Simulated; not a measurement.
**Geometry relaxation of C$_{11}$H (part 3 of 3)**

The same run, continued: C$_{11}$H (slab, 12 atoms in the cell); DFT PBE+D3(BJ), scalar-relativistic, plane waves, PAW, no spin polarisation; cutoff 420 eV, 12×12×1 k-mesh, Gaussian smearing of 0.1 eV. The structure derives from a Materials Project entry. The input holds or restrains some coordinates. It belongs to a series of runs on one base structure; here: CH put at a top C site.

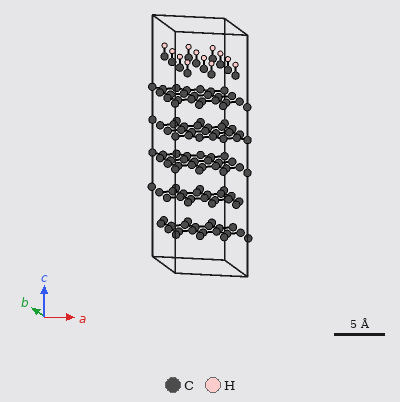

**Figure 1.** The geometry at step 18 of the log (ball-and-stick view of the 3 × 3 repeat of the cell, with the vacuum cut short, seen slightly off an axis).

Trajectory as extended XYZ, continued
```
12
Lattice="2.4655 0.0000 0.0000 -1.2328 2.1341 0.0000 0.0000 0.0000 33.6980" Properties=species:S:1:pos:R:3:forces:R:3 step=8 energy=-2773.30173
C     0.0000    0.3556    8.5000    0.0000  -0.0056   0.0021
C     0.0000    1.7786    8.5000    0.0000   0.0046   0.0007
C     1.2328    0.3556   11.8995    0.0000  -0.0029  -0.0213
C     1.2328    1.7786   11.8995    0.0000   0.0029  -0.0271
C     0.0000    0.3472   15.1887    0.0000   0.0074  -0.0305
C     0.0000    1.7704   15.1879    0.0000  -0.0163  -0.0323
C     1.2328    0.6423   18.3552    0.0000   0.0189   0.0774
C     1.2328    2.0659   18.3561    0.0000  -0.0055   0.0482
C     0.0000    0.1893   21.7988    0.0000   0.0157  -0.6226
C     0.0000    1.6122   21.7852    0.0000  -0.0260   0.2219
C     0.0000    1.6633   24.5059    0.0000   0.0066  -0.0902
H     0.0000    1.6638   25.6117    0.0000   0.0003   0.4748
12
Lattice="2.4655 0.0000 0.0000 -1.2328 2.1341 0.0000 0.0000 0.0000 33.6980" Properties=species:S:1:pos:R:3:forces:R:3 step=9 energy=-2773.36717
C     0.0000    0.3556    8.5000    0.0000  -0.0073   0.0020
C     0.0000    1.7786    8.5000    0.0000   0.0058   0.0000
C     1.2328    0.3556   11.8995    0.0000  -0.0015  -0.0316
C     1.2328    1.7786   11.8995    0.0000   0.0016  -0.0391
C     0.0000    0.3400   15.1413    0.0000   0.0047  -0.0062
C     0.0000    1.7632   15.1405    0.0000  -0.0139  -0.0114
C     1.2328    0.7005   18.3334    0.0000   0.0258   0.0714
C     1.2328    2.1242   18.3351    0.0000  -0.0128   0.0180
C     0.0000    0.1228   21.7193    0.0000   0.0491  -0.1083
C     0.0000    1.5459   21.7206    0.0000  -0.0585   0.0024
C     0.0000    1.6753   24.7005    0.0000   0.0172  -0.3852
H     0.0000    1.6838   25.8059    0.0000  -0.0103   0.4890
12
Lattice="2.4655 0.0000 0.0000 -1.2328 2.1341 0.0000 0.0000 0.0000 33.6980" Properties=species:S:1:pos:R:3:forces:R:3 step=11 energy=-2773.38961
C     0.0000    0.3556    8.5000    0.0000  -0.0007   0.0016
C     0.0000    1.7786    8.5000    0.0000  -0.0005   0.0002
C     1.2328    0.3556   11.8995    0.0000   0.0011  -0.0212
C     1.2328    1.7786   11.8995    0.0000   0.0011  -0.0232
C     0.0000    0.2528   15.1876    0.0000  -0.0027   0.0060
C     0.0000    1.6758   15.1868    0.0000  -0.0043   0.0012
C     1.2328    0.8056   18.4612    0.0000   0.0064   0.0055
C     1.2328    2.2287   18.4616    0.0000  -0.0042   0.0027
C     0.0000    0.0417   21.7649    0.0000  -0.0197   0.0130
C     0.0000    1.4636   21.7675    0.0000   0.0167  -0.0009
C     0.0000    1.7482   24.9111    0.0000   0.0057   0.0019
H     0.0000    1.7486   26.0331    0.0000   0.0011   0.0133
12
Lattice="2.4655 0.0000 0.0000 -1.2328 2.1341 0.0000 0.0000 0.0000 33.6980" Properties=species:S:1:pos:R:3:forces:R:3 step=13 energy=-2773.39226
C     0.0000    0.3556    8.5000    0.0000   0.0018   0.0014
C     0.0000    1.7786    8.5000    0.0000  -0.0025   0.0006
C     1.2328    0.3556   11.8995    0.0000   0.0009  -0.0128
C     1.2328    1.7786   11.8995    0.0000   0.0018  -0.0111
C     0.0000    0.1943   15.2322    0.0000   0.0001  -0.0069
C     0.0000    1.6173   15.2313    0.0000  -0.0047  -0.0088
C     1.2328    0.8630   18.4990    0.0000  -0.0043   0.0105
C     1.2328    2.2858   18.4990    0.0000  -0.0011   0.0118
C     0.0000   -0.0066   21.8386    0.0000  -0.0443   0.0067
C     0.0000    1.4151   21.8395    0.0000   0.0454   0.0201
C     0.0000    1.7984   25.0614    0.0000  -0.0002  -0.0061
H     0.0000    1.7957   26.1843    0.0000   0.0072  -0.0056
12
Lattice="2.4655 0.0000 0.0000 -1.2328 2.1341 0.0000 0.0000 0.0000 33.6980" Properties=species:S:1:pos:R:3:forces:R:3 step=15 energy=-2773.39347
C     0.0000    0.3556    8.5000    0.0000   0.0026   0.0009
C     0.0000    1.7786    8.5000    0.0000  -0.0029   0.0008
C     1.2328    0.3556   11.8995    0.0000   0.0022  -0.0181
C     1.2328    1.7786   11.8995    0.0000   0.0012  -0.0120
C     0.0000    0.1576   15.2149    0.0000  -0.0004   0.0117
C     0.0000    1.5805   15.2140    0.0000  -0.0037   0.0233
C     1.2328    0.8672   18.5937    0.0000  -0.0104  -0.0256
C     1.2328    2.2898   18.5933    0.0000   0.0025  -0.0017
C     0.0000   -0.0100   21.9217    0.0000  -0.0485  -0.0537
C     0.0000    1.4114   21.9198    0.0000   0.0481   0.0643
C     0.0000    1.8285   25.0747    0.0000   0.0092   0.0496
H     0.0000    1.8296   26.1987    0.0000   0.0002  -0.0394
12
Lattice="2.4655 0.0000 0.0000 -1.2328 2.1341 0.0000 0.0000 0.0000 33.6980" Properties=species:S:1:pos:R:3:forces:R:3 step=16 energy=-2773.39580
C     0.0000    0.3556    8.5000    0.0000   0.0027   0.0010
C     0.0000    1.7786    8.5000    0.0000  -0.0027   0.0012
C     1.2328    0.3556   11.8995    0.0000   0.0017  -0.0092
C     1.2328    1.7786   11.8995    0.0000   0.0016  -0.0017
C     0.0000    0.1168   15.2636    0.0000   0.0004   0.0014
C     0.0000    1.5397   15.2628    0.0000  -0.0033   0.0066
C     1.2328    0.8694   18.6210    0.0000  -0.0176  -0.0099
C     1.2328    2.2918   18.6208    0.0000   0.0082   0.0032
C     0.0000   -0.0335   21.9846    0.0000  -0.0543   0.0141
C     0.0000    1.3877   21.9866    0.0000   0.0534  -0.0093
C     0.0000    1.8819   25.1551    0.0000   0.0075   0.0296
H     0.0000    1.8819   26.2786    0.0000   0.0024  -0.0271
12
Lattice="2.4655 0.0000 0.0000 -1.2328 2.1341 0.0000 0.0000 0.0000 33.6980" Properties=species:S:1:pos:R:3:forces:R:3 step=18 energy=-2773.40025
C     0.0000    0.3556    8.5000    0.0000   0.0009   0.0011
C     0.0000    1.7786    8.5000    0.0000  -0.0004   0.0021
C     1.2328    0.3556   11.8995    0.0000   0.0008   0.0021
C     1.2328    1.7786   11.8995    0.0000   0.0022   0.0137
C     0.0000   -0.0266   15.3505    0.0000  -0.0041  -0.0040
C     0.0000    1.3962   15.3502    0.0000   0.0012  -0.0102
C     1.2328    0.7345   18.7260    0.0000  -0.0289   0.0085
C     1.2328    2.1567   18.7263    0.0000   0.0226   0.0004
C     0.0000   -0.1171   22.1516    0.0000  -0.0432   0.0162
C     0.0000    1.3045   22.1531    0.0000   0.0363  -0.0257
C     0.0000    2.1668   25.3130    0.0000   0.0228  -0.0073
H     0.0000    2.1733   26.4354    0.0000  -0.0104   0.0032
12
Lattice="2.4655 0.0000 0.0000 -1.2328 2.1341 0.0000 0.0000 0.0000 33.6980" Properties=species:S:1:pos:R:3:forces:R:3 step=20 energy=-2773.40483
C     0.0000    0.3556    8.5000    0.0000  -0.0002   0.0010
C     0.0000    1.7786    8.5000    0.0000   0.0011   0.0026
C     1.2328    0.3556   11.8995    0.0000  -0.0002   0.0009
C     1.2328    1.7786   11.8995    0.0000   0.0029   0.0163
C     0.0000   -0.1582   15.3510    0.0000  -0.0073  -0.0041
C     0.0000    1.2645   15.3506    0.0000   0.0034  -0.0025
C     1.2328    0.5574   18.7593    0.0000  -0.0109   0.0064
C     1.2328    1.9800   18.7596    0.0000   0.0083   0.0003
C     0.0000   -0.2450   22.2069    0.0000  -0.0091  -0.0101
C     0.0000    1.1777   22.2069    0.0000   0.0085  -0.0119
C     0.0000    2.5076   25.3265    0.0000   0.0058   0.0469
H     0.0000    2.5090   26.4507    0.0000  -0.0021  -0.0457
12
Lattice="2.4655 0.0000 0.0000 -1.2328 2.1341 0.0000 0.0000 0.0000 33.6980" Properties=species:S:1:pos:R:3:forces:R:3 step=21 energy=-2773.40614
C     0.0000    0.3556    8.5000    0.0000  -0.0013   0.0010
C     0.0000    1.7786    8.5000    0.0000   0.0022   0.0026
C     1.2328    0.3556   11.8995    0.0000  -0.0007  -0.0027
C     1.2328    1.7786   11.8995    0.0000   0.0037   0.0134
C     0.0000   -0.1682   15.3250    0.0000  -0.0075  -0.0062
C     0.0000    1.2547   15.3247    0.0000   0.0019  -0.0068
C     1.2328    0.4813   18.6910    0.0000   0.0080   0.0015
C     1.2328    1.9045   18.6912    0.0000  -0.0070   0.0005
C     0.0000   -0.2499   22.0769    0.0000   0.0280  -0.0509
C     0.0000    1.1735   22.0735    0.0000  -0.0286   0.0602
C     0.0000    2.5538   25.2303    0.0000   0.0300   0.0345
H     0.0000    2.5679   26.3545    0.0000  -0.0286  -0.0471
12
Lattice="2.4655 0.0000 0.0000 -1.2328 2.1341 0.0000 0.0000 0.0000 33.6980" Properties=species:S:1:pos:R:3:forces:R:3 step=23 energy=-2773.40620 accepted=F
C     0.0000    0.3556    8.5000    0.0000   0.0006   0.0007
C     0.0000    1.7786    8.5000    0.0000   0.0007   0.0029
C     1.2328    0.3556   11.8995    0.0000  -0.0011  -0.0114
C     1.2328    1.7786   11.8995    0.0000   0.0028   0.0101
C     0.0000   -0.2782   15.2779    0.0000  -0.0025   0.0084
C     0.0000    1.1447   15.2778    0.0000  -0.0014   0.0092
C     1.2328    0.3869   18.7100    0.0000   0.0130  -0.0155
C     1.2328    1.8100   18.7104    0.0000  -0.0109  -0.0138
C     0.0000   -0.2884   22.0576    0.0000   0.0422   0.0228
C     0.0000    1.1350   22.0586    0.0000  -0.0377  -0.0142
C     0.0000    2.7160   25.1791    0.0000  -0.0118  -0.0116
H     0.0000    2.7124   26.3012    0.0000   0.0061   0.0123
12
Lattice="2.4655 0.0000 0.0000 -1.2328 2.1341 0.0000 0.0000 0.0000 33.6980" Properties=species:S:1:pos:R:3:forces:R:3 step=25 energy=-2773.40619 accepted=F
C     0.0000    0.3556    8.5000    0.0000   0.0006   0.0007
C     0.0000    1.7786    8.5000    0.0000   0.0007   0.0029
C     1.2328    0.3556   11.8995    0.0000  -0.0011  -0.0113
C     1.2328    1.7786   11.8995    0.0000   0.0028   0.0101
C     0.0000   -0.2784   15.2781    0.0000  -0.0025   0.0084
C     0.0000    1.1446   15.2780    0.0000  -0.0014   0.0092
C     1.2328    0.3867   18.7102    0.0000   0.0130  -0.0155
C     1.2328    1.8099   18.7107    0.0000  -0.0108  -0.0138
C     0.0000   -0.2885   22.0577    0.0000   0.0423   0.0229
C     0.0000    1.1350   22.0587    0.0000  -0.0377  -0.0142
C     0.0000    2.7163   25.1792    0.0000  -0.0119  -0.0116
H     0.0000    2.7127   26.3013    0.0000   0.0061   0.0123
12
Lattice="2.4655 0.0000 0.0000 -1.2328 2.1341 0.0000 0.0000 0.0000 33.6980" Properties=species:S:1:pos:R:3:forces:R:3 step=26 energy=-2773.40737
C     0.0000    0.3556    8.5000    0.0000  -0.0007   0.0010
C     0.0000    1.7786    8.5000    0.0000   0.0018   0.0029
C     1.2328    0.3556   11.8995    0.0000  -0.0014  -0.0118
C     1.2328    1.7786   11.8995    0.0000   0.0038   0.0082
C     0.0000   -0.2450   15.2737    0.0000   0.0003  -0.0013
C     0.0000    1.1779   15.2735    0.0000  -0.0048  -0.0037
C     1.2328    0.4280   18.6227    0.0000   0.0122   0.0044
C     1.2328    1.8512   18.6230    0.0000  -0.0101   0.0016
C     0.0000   -0.2535   21.9998    0.0000   0.0170   0.0180
C     0.0000    1.1696   22.0007    0.0000  -0.0170  -0.0149
C     0.0000    2.6164   25.1325    0.0000   0.0000  -0.0055
H     0.0000    2.6168   26.2550    0.0000  -0.0009   0.0009
12
Lattice="2.4655 0.0000 0.0000 -1.2328 2.1341 0.0000 0.0000 0.0000 33.6980" Properties=species:S:1:pos:R:3:forces:R:3 step=28 energy=-2773.40760
C     0.0000    0.3556    8.5000    0.0000   0.0005   0.0009
C     0.0000    1.7786    8.5000    0.0000   0.0006   0.0029
C     1.2328    0.3556   11.8995    0.0000  -0.0021  -0.0098
C     1.2328    1.7786   11.8995    0.0000   0.0030   0.0105
C     0.0000   -0.3079   15.2850    0.0000   0.0019  -0.0008
C     0.0000    1.1150   15.2848    0.0000  -0.0030  -0.0020
C     1.2328    0.4500   18.6536    0.0000  -0.0015  -0.0010
C     1.2328    1.8728   18.6539    0.0000   0.0006  -0.0006
C     0.0000   -0.2553   22.0276    0.0000  -0.0092  -0.0058
C     0.0000    1.1673   22.0272    0.0000   0.0100   0.0045
C     0.0000    2.6156   25.1448    0.0000  -0.0002  -0.0051
H     0.0000    2.6159   26.2671    0.0000  -0.0008   0.0063
```

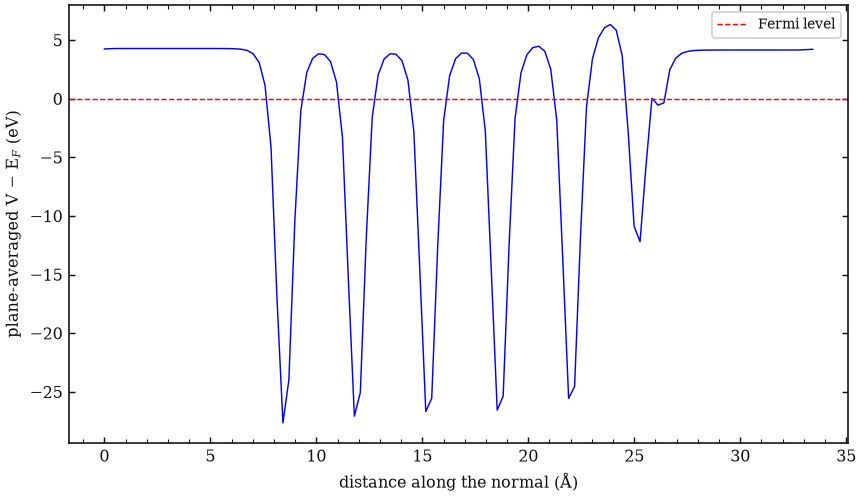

**Figure 2.** Plane average of the electrostatic potential energy of an electron across the cell, from the Fermi level. The vacuum level lies 4.15 eV above the Fermi level on the upper side and 4.28 eV on the lower.

This output came from the following input.

The input
```yaml
crystal:
  lattice:
    - [2.4655379961, 0.0, 0.0]
    - [-1.2327689981, 2.1341461166, 0.0]
    - [0.0, 0.0, 33.6979673684]
  atoms:
    - { symbol: C, position: [0.0833101797, 0.1666203594, 0.2522407333] }
    - { symbol: C, position: [0.4166898203, 0.8333796406, 0.2522407333] }
    - { symbol: C, position: [0.5833101797, 0.1666203594, 0.3531231674] }
    - { symbol: C, position: [0.9166898203, 0.8333796406, 0.3531231674] }
    - { symbol: C, position: [0.0833101797, 0.1666203594, 0.4540031604] }
    - { symbol: C, position: [0.4166898203, 0.8333796406, 0.4540031604] }
    - { symbol: C, position: [0.5833101797, 0.1666203594, 0.5548855944] }
    - { symbol: C, position: [0.9166898203, 0.8333796406, 0.5548855944] }
    - { symbol: C, position: [0.0833101797, 0.1666203594, 0.6557655875] }
    - { symbol: C, position: [0.4166898203, 0.8333796406, 0.6557655875] }
    - { symbol: C, position: [0.4166898203, 0.8333796406, 0.7008721657] }
    - { symbol: H, position: [0.4166898203, 0.8333796406, 0.7335150841] }
basis:
  ecutwfc: 420
kpoints:
  mp_grid: { grid: [12, 12, 1] }
hamiltonian:
  xc: pbe
  dispersion: d3bj
scf:
  occupations: { method: gaussian, width: 0.1 }
output:
  forces: true
  eigenvalues: true
relax:
  adjacent_minimum: "off"
  f_tol: 0.03
  max_steps: 70
  constraints: [{ sites: [0, 1, 2, 3] }]
efield:
  axis: 3
  dipole_correction: true
  ramp_width: 0.04
```

Launch command:
```bash
dft run input.yaml --threads 1 --pin off --max-ram 2560MiB --backend cpu --events-out ev --progress --plain --runs-dir out
```

Results in brief

| quantity | value |
| --- | --- |
| outcome | converged under the restraints of the input |
| electrons treated | 45 |
| free energy | −2773.4076 eV |
| work function, top face | 4.15 eV |
| work function, bottom face | 4.28 eV |
| Fermi energy | 1.788 eV |
| gap on the k-point mesh | none (metallic) |
| final volume | 177.31 Å³ |
| work function (upper face) | 4.15 eV |
| largest force (length of the vector) at the end, held atoms and coordinates included | 0.011 eV/Å |
| hardware | 1 thread of Intel Xeon @ 2.50GHz (Skylake/Cascade Lake), 189 GiB of memory available, shared host |
| wall time | 33 min |
| peak memory | 0.53 GiB |
